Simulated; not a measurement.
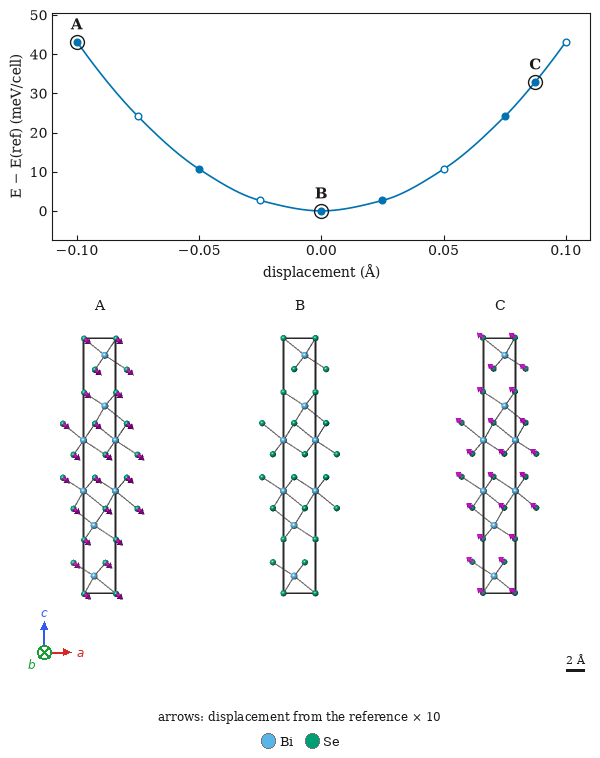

A crystal of Bi₂Se₃ (R-3m): the whole Se sublattice is shifted rigidly, towards the nearest copy of atom 1 (Bi) at 3.075 Å, all else fixed. The lettered frames are marked on the plot. Hollow markers are points alike by symmetry, not computed again. A ball-and-stick model of the conventional cell (3 times the calculation's cell), seen along the b axis. Purple arrows: displacements from the reference. Lengths and directions refer to the drawn axes.

Level of theory: DFT PBE, scalar-relativistic, plane waves, PAW. Settings: plane-wave cutoff 420 eV; k-point mesh 12 × 12 × 12; occupations gaussian; smearing width 0.03 eV; no spin polarisation. Energies (free energies at the smearing named) are counted from the cell as listed in its source, which wasn't relaxed.

Q: What does the scan show?

A: Of the computed points the lowest is at the displacement 0.00 Å, 0.0 meV/cell. The end points stand at 43.2 meV/cell (−0.10 Å) and 43.2 meV/cell (0.10 Å). A fit over the points gives a curvature at zero of about 8.5 eV/Å² per cell. The well is symmetric. At the highest point the shortest interatomic distance is 2.75 Å, against 2.85 Å in the reference. The distortion takes the space group from R-3m to Cm.

The computed points:

```csv
displacement (Å),E − E(ref) (meV/cell)
−0.1000,43.2
−0.0750,24.1
−0.0500,10.7
−0.0250,2.7
0.0000,0.0
0.0250,2.7
0.0500,10.7
0.0750,24.1
0.0875,32.9
0.1000,43.2
```

Points that are alike by symmetry were computed once.

Run times: 6 of the runs behind this (PBE single point; inputs of 5 atoms) needed 62 s to 2.4 min of wall time each (median 1.7 min), on 1 to 2 threads of AMD EPYC 9R45 (Zen 5) or Intel Xeon at 2.5 GHz (Skylake/Cascade Lake). Launch command of the longest: `dft run input.yaml --threads 1 --pin off --max-ram 2560MiB --backend cpu --events-out ev --progress --plain --runs-dir out`. The hosts were shared with other jobs. The program was a development build.
